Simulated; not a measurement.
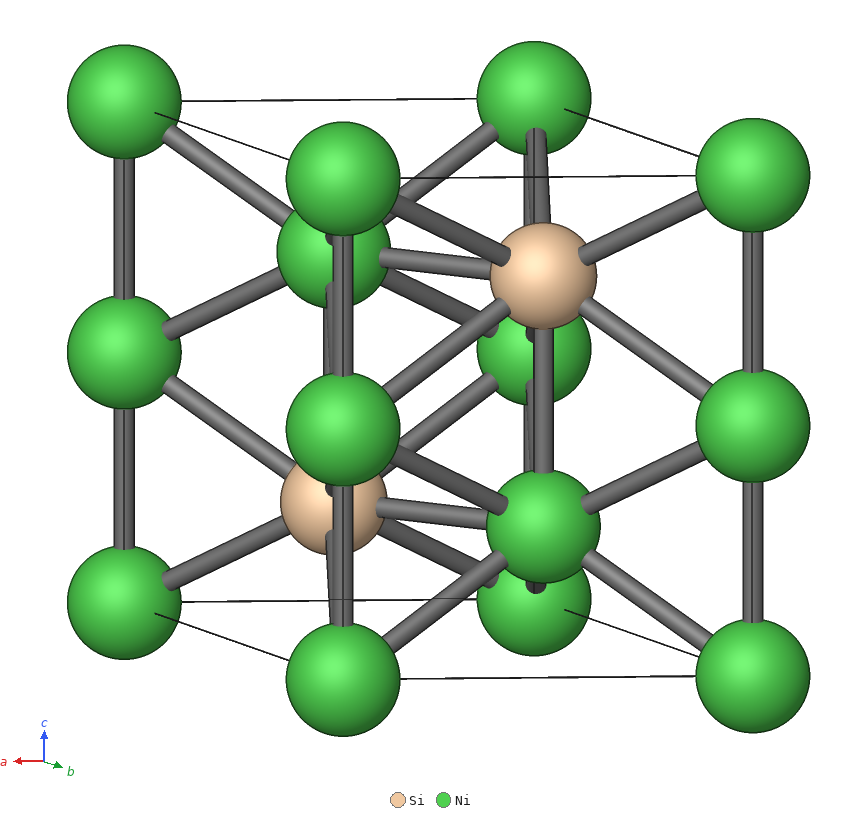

Ball-and-stick drawing of the structure, looking from a general direction. The wireframe shows the conventional unit cell.

SiNi$_{2}$, space group P6_3/mmc (No. 194), a = 3.87 Å, b = 3.87 Å, c = 4.84 Å, α = 90.00°, β = 90.00°, γ = 120.00°.

The calculation used DFT PBEsol, scalar-relativistic, plane waves, PAW, with a 420 eV plane-wave basis, Brillouin-zone sampling on a 12×12×10 mesh, Gaussian smearing of 0.15 eV, no spin polarisation (a spin-restricted run, not always the ground state).

Question: How large a gap does the method give, if there is one?

Answer: No gap: in this calculation bands cross the Fermi level.

Question: What is the pressure at this volume?

Answer: The computed pressure is 3.3 GPa (compressed: it would expand). The stress isn't hydrostatic: its largest component is 6.0 GPa in size.

The starting point was a structure as deposited in the Crystallography Open Database. The cell was then strained or its atoms displaced on purpose. It went into a calculation with the program.

Cost: the PBEsol single point behind this (6 atoms in its input) took 13 s of wall time on 2 threads of Intel Xeon at 2.5 GHz (Skylake/Cascade Lake), with a peak memory of 0.55 GiB. The host was shared, so the time is rough. The program was a development build.
